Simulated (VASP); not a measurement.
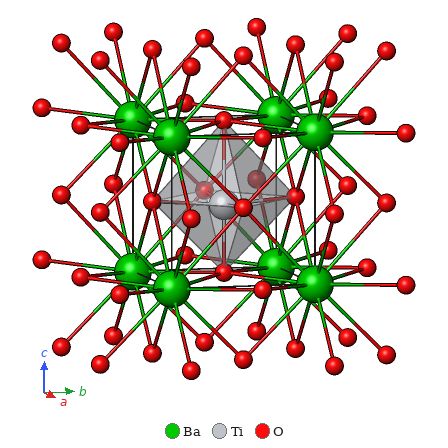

System: BaTiO₃, space group P4mm (No. 99). The picture shows the cell.

Input file:
```
SYSTEM = BaTiO3
PREC = Accurate ; ENCUT = 600
EDIFF = 1E-8 ; ISMEAR = 0
SIGMA = 0.03 ; LREAL = .FALSE.
LASPH = .TRUE. ; NELM = 80
ALGO = Normal ; ISIF = 3
LWAVE = .FALSE. ; LCHARG = .FALSE.
METAGGA = R2SCAN ; LMIXTAU = .TRUE.
KPAR = 2 ; IBRION = 6
NFREE = 2 ; POTIM = 0.015
NSW = 1
```

Launched with:
```bash
cat potpaw_PBE.64/Ba_sv/POTCAR potpaw_PBE.64/Ti_sv/POTCAR potpaw_PBE.64/O/POTCAR > POTCAR
cp INCAR.step1 INCAR
mpirun -np 2 vasp_std > vasp.out
cp CONTCAR POSCAR
cp INCAR.step2 INCAR
mpirun -np 2 vasp_std > vasp.out
```

How it was computed, with VASP 6.6.1: plane-wave DFT, no spin polarisation; elastic constants in Voigt order on the axes of the given cell. Level: r2SCAN.

- k mesh: 8×8×8
- occupations: Gaussian
- smearing width: 0.03 eV
- potentials: VASP PAW PBE potentials, recommended
- wave cutoff: 600 eV
- read at: relaxed cell

The cell shown is the relaxed one, at which the result was read.

What does the calculation give for the Young's modulus as a function of direction in the xy, xz and yz planes?

Over all directions E runs from 88 to 300 GPa, a ratio of 3.4, a strong anisotropy. E is 222 GPa along x, 222 GPa along y and 88 GPa along z, and 273 GPa along the body diagonal x + y + z. The Hill averages are K = 131 GPa and G = 93 GPa; K/G = 1.41.

Stiffness matrix C (GPa), Voigt order:
|  | xx | yy | zz | yz | xz | xy |
| --- | --- | --- | --- | --- | --- | --- |
| xx | 296.6 | 115.0 | 88.7 | 0.0 | 0.0 | 0.0 |
| yy | 115.0 | 296.6 | 88.7 | 0.0 | 0.0 | 0.0 |
| zz | 88.7 | 88.7 | 125.9 | 0.0 | 0.0 | 0.0 |
| yz | 0.0 | 0.0 | 0.0 | 118.9 | 0.0 | 0.0 |
| xz | 0.0 | 0.0 | 0.0 | 0.0 | 118.9 | 0.0 |
| xy | 0.0 | 0.0 | 0.0 | 0.0 | 0.0 | 131.4 |

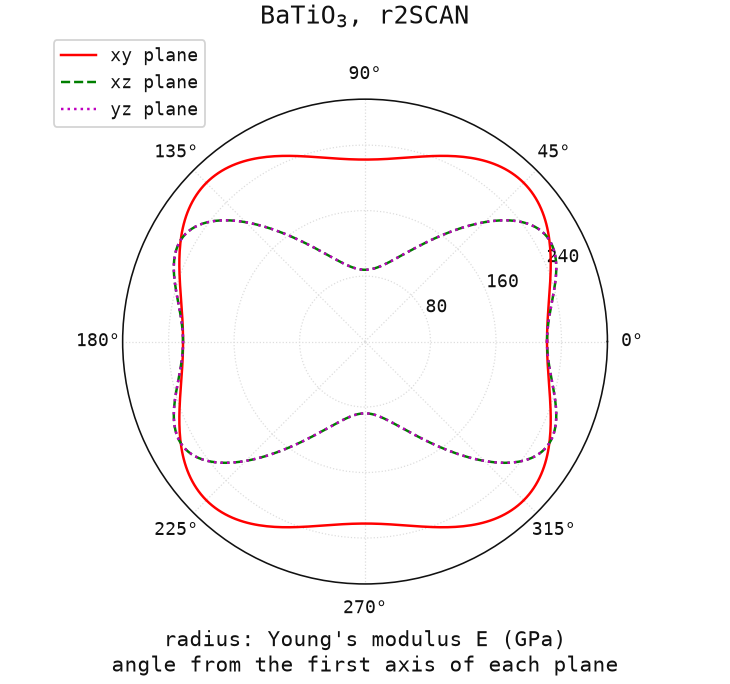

Limits of the calculation: imaginary modes.

The r2SCAN elastic-constant run behind this (5 atoms in its input) took 78 min of wall time on 2 MPI ranks of Intel Xeon 6975P-C (Granite Rapids). The host was shared with other jobs.
